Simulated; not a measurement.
# Run report: BP, geometry relaxation (part 3 of 3)

Continued. System: BP (interface cell, 16 atoms in the cell). Method: DFT PBE, scalar-relativistic, plane waves, PAW, no spin polarisation; cutoff 420 eV, 8×8×2 k-mesh, Gaussian smearing of 0.05 eV. The structure derives from an entry of the Crystallography Open Database. It belongs to a series of runs on one base structure; here: antiphase boundary on (0 0 1), species swapped.

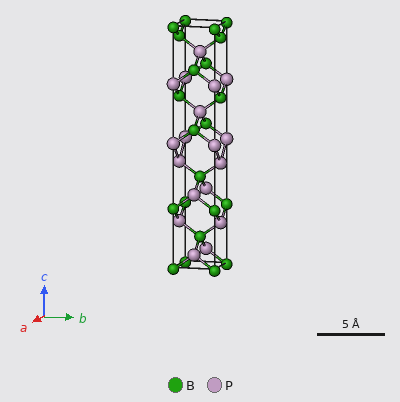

*The geometry at step 6 of the log (ball-and-stick view of the cell of the calculation, seen slightly off an axis).*

Trajectory as extended XYZ (Å, eV, eV/Å), 10 frames, from step=1 to step=10
```
16
Lattice="3.2161 0.0000 0.0000 0.0000 3.2161 0.0000 0.0000 0.0000 18.1932" Properties=species:S:1:pos:R:3:forces:R:3 step=1 energy=-7295.48656 pressure_GPa=3.41
B     0.0000    0.0000    0.0000    0.0000   0.0000  -0.4131
B     1.6081    1.6081    2.2742    0.0000   0.0000   0.3158
P     3.2161    1.6081    1.1371    0.0000   0.0000  -0.7803
P     1.6081    0.0000    3.4112    0.0000   0.0000  -0.1492
B     0.0000    0.0000    4.5483    0.0000   0.0000   0.1801
B     1.6081    1.6081    6.8225    0.0000   0.0000   0.2298
P     3.2161    1.6081    5.6854    0.0000   0.0000   0.0184
P     1.6081    0.0000    7.9595    0.0000   0.0000  -5.1485
P     0.0000    0.0000    9.0966    0.0000   0.0000   5.1485
P     1.6081    1.6081   11.3708    0.0000   0.0000  -0.0184
B     3.2161    1.6081   10.2337    0.0000   0.0000  -0.2298
B     1.6081    0.0000   12.5078    0.0000   0.0000  -0.1801
P     0.0000    0.0000   13.6449    0.0000   0.0000   0.1492
P     1.6081    1.6081   15.9191    0.0000   0.0000   0.7803
B     3.2161    1.6081   14.7820    0.0000   0.0000  -0.3158
B     1.6081    0.0000   17.0561    0.0000   0.0000   0.4131
16
Lattice="3.2161 0.0000 0.0000 0.0000 3.2161 0.0000 0.0000 0.0000 18.2215" Properties=species:S:1:pos:R:3:forces:R:3 step=2 energy=-7296.44984 pressure_GPa=0.74
B     0.0000    0.0000   -0.0620    0.0000   0.0000  -0.5498
B     1.6081    1.6081    2.1987    0.0000   0.0000   0.1503
P     3.2161    1.6081    1.0480    0.0000   0.0000  -0.2670
P     1.6081    0.0000    3.3317    0.0000   0.0000  -0.1724
B     0.0000    0.0000    4.4725    0.0000   0.0000   0.0226
B     1.6081    1.6081    6.7331    0.0000   0.0000   0.2866
P     3.2161    1.6081    5.6033    0.0000   0.0000   0.0134
P     1.6081    0.0000    7.8469    0.0000   0.0000  -1.8697
P     0.0000    0.0000    9.2358    0.0000   0.0000   1.8697
P     1.6081    1.6081   11.4794    0.0000   0.0000  -0.0134
B     3.2161    1.6081   10.3496    0.0000   0.0000  -0.2866
B     1.6081    0.0000   12.6101    0.0000   0.0000  -0.0226
P     0.0000    0.0000   13.7510    0.0000   0.0000   0.1724
P     1.6081    1.6081   16.0346    0.0000   0.0000   0.2670
B     3.2161    1.6081   14.8839    0.0000   0.0000  -0.1503
B     1.6081    0.0000   17.1446    0.0000   0.0000   0.5498
16
Lattice="3.2161 0.0000 0.0000 0.0000 3.2161 0.0000 0.0000 0.0000 18.1612" Properties=species:S:1:pos:R:3:forces:R:3 step=3 energy=-7296.59372 pressure_GPa=0.54
B     0.0000    0.0000   -0.1591    0.0000   0.0000  -0.1074
B     1.6081    1.6081    2.0978    0.0000   0.0000  -0.0205
P     3.2161    1.6081    0.9374    0.0000   0.0000   0.5562
P     1.6081    0.0000    3.2249    0.0000   0.0000   0.0262
B     0.0000    0.0000    4.3770    0.0000   0.0000  -0.0001
B     1.6081    1.6081    6.6540    0.0000   0.0000   0.0529
P     3.2161    1.6081    5.5165    0.0000   0.0000  -0.0981
P     1.6081    0.0000    7.7441    0.0000   0.0000  -0.3365
P     0.0000    0.0000    9.2820    0.0000   0.0000   0.3365
P     1.6081    1.6081   11.5096    0.0000   0.0000   0.0981
B     3.2161    1.6081   10.3722    0.0000   0.0000  -0.0529
B     1.6081    0.0000   12.6491    0.0000   0.0000   0.0001
P     0.0000    0.0000   13.8012    0.0000   0.0000  -0.0262
P     1.6081    1.6081   16.0887    0.0000   0.0000  -0.5562
B     3.2161    1.6081   14.9284    0.0000   0.0000   0.0205
B     1.6081    0.0000   17.1853    0.0000   0.0000   0.1074
16
Lattice="3.2161 0.0000 0.0000 0.0000 3.2161 0.0000 0.0000 0.0000 18.3113" Properties=species:S:1:pos:R:3:forces:R:3 step=4 energy=-7296.62600 pressure_GPa=-0.62
B     0.0000    0.0000   -0.1605    0.0000   0.0000   0.2082
B     1.6081    1.6081    2.1480    0.0000   0.0000  -0.1503
P     3.2161    1.6081    0.9905    0.0000   0.0000   0.0448
P     1.6081    0.0000    3.2703    0.0000   0.0000   0.0211
B     0.0000    0.0000    4.4161    0.0000   0.0000   0.0197
B     1.6081    1.6081    6.6955    0.0000   0.0000   0.0131
P     3.2161    1.6081    5.5509    0.0000   0.0000   0.0388
P     1.6081    0.0000    7.7871    0.0000   0.0000   0.0305
P     0.0000    0.0000    9.3797    0.0000   0.0000  -0.0305
P     1.6081    1.6081   11.6159    0.0000   0.0000  -0.0388
B     3.2161    1.6081   10.4713    0.0000   0.0000  -0.0131
B     1.6081    0.0000   12.7507    0.0000   0.0000  -0.0197
P     0.0000    0.0000   13.8966    0.0000   0.0000  -0.0211
P     1.6081    1.6081   16.1763    0.0000   0.0000  -0.0448
B     3.2161    1.6081   15.0189    0.0000   0.0000   0.1503
B     1.6081    0.0000   17.3273    0.0000   0.0000  -0.2082
16
Lattice="3.2161 0.0000 0.0000 0.0000 3.2161 0.0000 0.0000 0.0000 18.3077" Properties=species:S:1:pos:R:3:forces:R:3 step=5 energy=-7296.63205 pressure_GPa=-0.54
B     0.0000    0.0000   -0.1427    0.0000   0.0000   0.0864
B     1.6081    1.6081    2.1477    0.0000   0.0000   0.0287
P     3.2161    1.6081    0.9972    0.0000   0.0000  -0.0163
P     1.6081    0.0000    3.2766    0.0000   0.0000  -0.0041
B     0.0000    0.0000    4.4247    0.0000   0.0000  -0.0095
B     1.6081    1.6081    6.7038    0.0000   0.0000   0.0024
P     3.2161    1.6081    5.5611    0.0000   0.0000  -0.0198
P     1.6081    0.0000    7.7911    0.0000   0.0000  -0.0080
P     0.0000    0.0000    9.3723    0.0000   0.0000   0.0080
P     1.6081    1.6081   11.6024    0.0000   0.0000   0.0198
B     3.2161    1.6081   10.4597    0.0000   0.0000  -0.0024
B     1.6081    0.0000   12.7387    0.0000   0.0000   0.0095
P     0.0000    0.0000   13.8868    0.0000   0.0000   0.0041
P     1.6081    1.6081   16.1662    0.0000   0.0000   0.0163
B     3.2161    1.6081   15.0157    0.0000   0.0000  -0.0287
B     1.6081    0.0000   17.3061    0.0000   0.0000  -0.0864
16
Lattice="3.2161 0.0000 0.0000 0.0000 3.2161 0.0000 0.0000 0.0000 18.3164" Properties=species:S:1:pos:R:3:forces:R:3 step=6 energy=-7296.63385 pressure_GPa=-0.54
B     0.0000    0.0000   -0.1328    0.0000   0.0000   0.0668
B     1.6081    1.6081    2.1525    0.0000   0.0000   0.0076
P     3.2161    1.6081    0.9998    0.0000   0.0000   0.0113
P     1.6081    0.0000    3.2790    0.0000   0.0000   0.0092
B     0.0000    0.0000    4.4264    0.0000   0.0000  -0.0054
B     1.6081    1.6081    6.7058    0.0000   0.0000  -0.0044
P     3.2161    1.6081    5.5621    0.0000   0.0000   0.0033
P     1.6081    0.0000    7.7939    0.0000   0.0000   0.0031
P     0.0000    0.0000    9.3777    0.0000   0.0000  -0.0031
P     1.6081    1.6081   11.6096    0.0000   0.0000  -0.0033
B     3.2161    1.6081   10.4658    0.0000   0.0000   0.0044
B     1.6081    0.0000   12.7452    0.0000   0.0000   0.0054
P     0.0000    0.0000   13.8927    0.0000   0.0000  -0.0092
P     1.6081    1.6081   16.1718    0.0000   0.0000  -0.0113
B     3.2161    1.6081   15.0191    0.0000   0.0000  -0.0076
B     1.6081    0.0000   17.3044    0.0000   0.0000  -0.0668
16
Lattice="3.2161 0.0000 0.0000 0.0000 3.2161 0.0000 0.0000 0.0000 18.4407" Properties=species:S:1:pos:R:3:forces:R:3 step=7 energy=-7296.56546 pressure_GPa=-1.01 accepted=F
B     0.0000    0.0000   -0.0440    0.0000   0.0000  -0.9183
B     1.6081    1.6081    2.2116    0.0000   0.0000  -0.1782
P     3.2161    1.6081    1.0401    0.0000   0.0000   0.0752
P     1.6081    0.0000    3.3277    0.0000   0.0000   0.0244
B     0.0000    0.0000    4.4724    0.0000   0.0000   0.0039
B     1.6081    1.6081    6.7531    0.0000   0.0000  -0.0292
P     3.2161    1.6081    5.6056    0.0000   0.0000   0.1137
P     1.6081    0.0000    7.8452    0.0000   0.0000   0.0143
P     0.0000    0.0000    9.4430    0.0000   0.0000  -0.0143
P     1.6081    1.6081   11.6826    0.0000   0.0000  -0.1137
B     3.2161    1.6081   10.5351    0.0000   0.0000   0.0292
B     1.6081    0.0000   12.8158    0.0000   0.0000  -0.0039
P     0.0000    0.0000   13.9604    0.0000   0.0000  -0.0244
P     1.6081    1.6081   16.2481    0.0000   0.0000  -0.0752
B     3.2161    1.6081   15.0765    0.0000   0.0000   0.1782
B     1.6081    0.0000   17.3322    0.0000   0.0000   0.9183
16
Lattice="3.2161 0.0000 0.0000 0.0000 3.2161 0.0000 0.0000 0.0000 18.3461" Properties=species:S:1:pos:R:3:forces:R:3 step=8 energy=-7296.63318 pressure_GPa=-0.67 accepted=F
B     0.0000    0.0000   -0.1129    0.0000   0.0000  -0.0855
B     1.6081    1.6081    2.1668    0.0000   0.0000  -0.0084
P     3.2161    1.6081    1.0110    0.0000   0.0000  -0.0227
P     1.6081    0.0000    3.2926    0.0000   0.0000   0.0027
B     0.0000    0.0000    4.4393    0.0000   0.0000  -0.0005
B     1.6081    1.6081    6.7189    0.0000   0.0000  -0.0033
P     3.2161    1.6081    5.5753    0.0000   0.0000   0.0075
P     1.6081    0.0000    7.8077    0.0000   0.0000  -0.0062
P     0.0000    0.0000    9.3918    0.0000   0.0000   0.0062
P     1.6081    1.6081   11.6241    0.0000   0.0000  -0.0075
B     3.2161    1.6081   10.4805    0.0000   0.0000   0.0033
B     1.6081    0.0000   12.7601    0.0000   0.0000   0.0005
P     0.0000    0.0000   13.9069    0.0000   0.0000  -0.0027
P     1.6081    1.6081   16.1884    0.0000   0.0000   0.0227
B     3.2161    1.6081   15.0326    0.0000   0.0000   0.0084
B     1.6081    0.0000   17.3123    0.0000   0.0000   0.0855
16
Lattice="3.2161 0.0000 0.0000 0.0000 3.2161 0.0000 0.0000 0.0000 18.3355" Properties=species:S:1:pos:R:3:forces:R:3 step=9 energy=-7296.63452 pressure_GPa=-0.64
B     0.0000    0.0000   -0.1228    0.0000   0.0000  -0.0143
B     1.6081    1.6081    2.1606    0.0000   0.0000  -0.0003
P     3.2161    1.6081    1.0062    0.0000   0.0000   0.0006
P     1.6081    0.0000    3.2875    0.0000   0.0000   0.0006
B     0.0000    0.0000    4.4345    0.0000   0.0000  -0.0019
B     1.6081    1.6081    6.7141    0.0000   0.0000  -0.0013
P     3.2161    1.6081    5.5705    0.0000   0.0000   0.0043
P     1.6081    0.0000    7.8028    0.0000   0.0000  -0.0077
P     0.0000    0.0000    9.3867    0.0000   0.0000   0.0077
P     1.6081    1.6081   11.6189    0.0000   0.0000  -0.0043
B     3.2161    1.6081   10.4754    0.0000   0.0000   0.0013
B     1.6081    0.0000   12.7550    0.0000   0.0000   0.0019
P     0.0000    0.0000   13.9020    0.0000   0.0000  -0.0006
P     1.6081    1.6081   16.1833    0.0000   0.0000  -0.0006
B     3.2161    1.6081   15.0289    0.0000   0.0000   0.0003
B     1.6081    0.0000   17.3123    0.0000   0.0000   0.0143
16
Lattice="3.2161 0.0000 0.0000 0.0000 3.2161 0.0000 0.0000 0.0000 18.3355" Properties=species:S:1:pos:R:3:forces:R:3 step=10 energy=-7296.63581 pressure_GPa=-0.63
B     0.0000    0.0000   -0.1228    0.0000   0.0000  -0.0143
B     1.6081    1.6081    2.1606    0.0000   0.0000  -0.0003
P     3.2161    1.6081    1.0062    0.0000   0.0000   0.0006
P     1.6081    0.0000    3.2875    0.0000   0.0000   0.0007
B     0.0000    0.0000    4.4345    0.0000   0.0000  -0.0018
B     1.6081    1.6081    6.7141    0.0000   0.0000  -0.0013
P     3.2161    1.6081    5.5705    0.0000   0.0000   0.0043
P     1.6081    0.0000    7.8028    0.0000   0.0000  -0.0077
P     0.0000    0.0000    9.3867    0.0000   0.0000   0.0077
P     1.6081    1.6081   11.6189    0.0000   0.0000  -0.0043
B     3.2161    1.6081   10.4754    0.0000   0.0000   0.0013
B     1.6081    0.0000   12.7550    0.0000   0.0000   0.0018
P     0.0000    0.0000   13.9020    0.0000   0.0000  -0.0007
P     1.6081    1.6081   16.1833    0.0000   0.0000  -0.0006
B     3.2161    1.6081   15.0289    0.0000   0.0000   0.0003
B     1.6081    0.0000   17.3123    0.0000   0.0000   0.0143
```

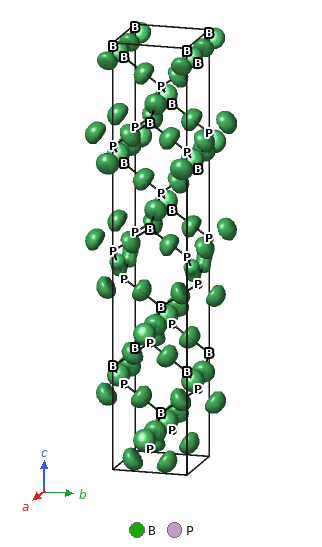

*Isosurface of the electron localisation function at 0.85 (green), seen slightly off an axis. Core shells and regions of very low density are left out. Sticks mark near contacts. The outline is the calculation cell.*

Values along some short contacts: B–B (1.84 Å): the ELF peaks at about 0.95 between the atoms (a covalent bond). B–P (1.94 Å): the ELF peaks at about 0.95 between the atoms, which marks a shared electron pair. In a PAW calculation such maps are meaningful between the atoms, not at the nuclei.

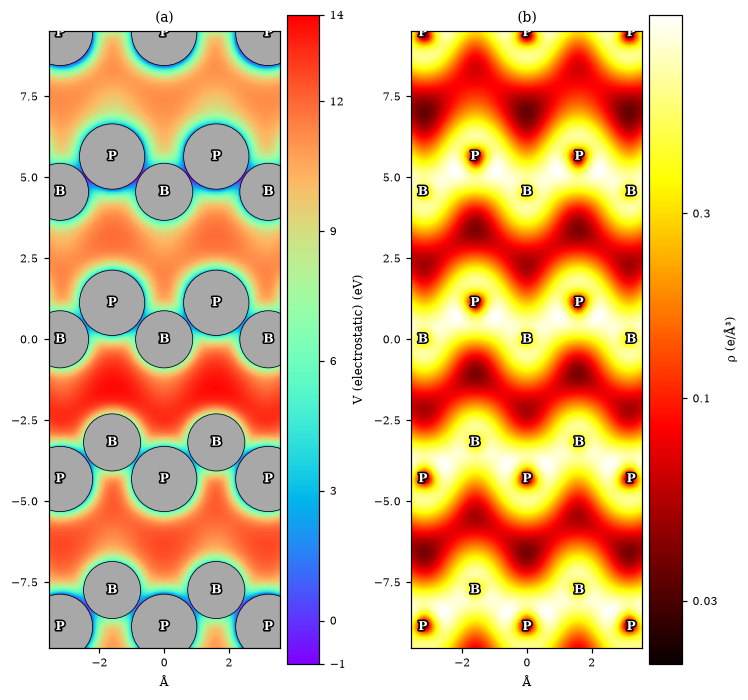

*(a) electrostatic potential energy of an electron; (b) valence pseudo-density on the (100) plane of the calculation cell. Grey discs, where drawn, cover atomic cores.*

B–P (1.94 Å): the density is about 0.9 e/Å³ at the midpoint. Away from the nuclei the density in this plane falls to 0.04 e/Å³ at its lowest. Outside the cores the potential energy rises away from the atoms and is highest about 1.7 Å from the nearest atoms; outside the discs it spans about 14 eV, and its zero is arbitrary.

This output came from the following input.

Input
```yaml
crystal:
  lattice:
    - [3.2161365136, 0.0, 0.0]
    - [0.0, 3.2161365136, 0.0]
    - [0.0, 0.0, 18.193215504]
  atoms:
    - { symbol: B, position: [0.0, 0.0, 0.0] }
    - { symbol: B, position: [0.5, 0.5, 0.125] }
    - { symbol: P, position: [1.0, 0.5, 0.0625] }
    - { symbol: P, position: [0.5, 0.0, 0.1875] }
    - { symbol: B, position: [0.0, 0.0, 0.25] }
    - { symbol: B, position: [0.5, 0.5, 0.375] }
    - { symbol: P, position: [1.0, 0.5, 0.3125] }
    - { symbol: P, position: [0.5, 0.0, 0.4375] }
    - { symbol: P, position: [0.0, 0.0, 0.5] }
    - { symbol: P, position: [0.5, 0.5, 0.625] }
    - { symbol: B, position: [1.0, 0.5, 0.5625] }
    - { symbol: B, position: [0.5, 0.0, 0.6875] }
    - { symbol: P, position: [0.0, 0.0, 0.75] }
    - { symbol: P, position: [0.5, 0.5, 0.875] }
    - { symbol: B, position: [1.0, 0.5, 0.8125] }
    - { symbol: B, position: [0.5, 0.0, 0.9375] }
basis:
  ecutwfc: 420
kpoints:
  mp_grid: { grid: [8, 8, 2] }
hamiltonian:
  xc: pbe
scf:
  occupations: { method: gaussian, width: 0.05 }
output:
  forces: true
  stress: true
  eigenvalues: true
  populations: true
  write_density: true
  write_potential: true
  elf: true
  volumetric_format: npy
relax:
  adjacent_minimum: "off"
  f_tol: 0.02
  max_steps: 45
  cell: { fix: [a, b, alpha, beta, gamma], stress_tol: 0.1 }
```

Launch command:
```bash
dft run input.yaml --threads 2 --pin off --max-ram 5120MiB --backend cpu --events-out ev --progress --plain --runs-dir out
```

Summary

- outcome: converged
- electrons treated: 64
- free energy: −7296.6358 eV
- Fermi energy: 9.529 eV
- gap on the k-point mesh: none (metallic)
- final volume: 189.65 Å³
- largest force (length of the vector) at the end: 0.014 eV/Å
- hardware: 2 threads of Intel Xeon @ 2.70GHz, 189 GiB of memory available, shared host
- wall time: 5.1 min (CPU time 10 min)
- peak memory: 0.74 GiB
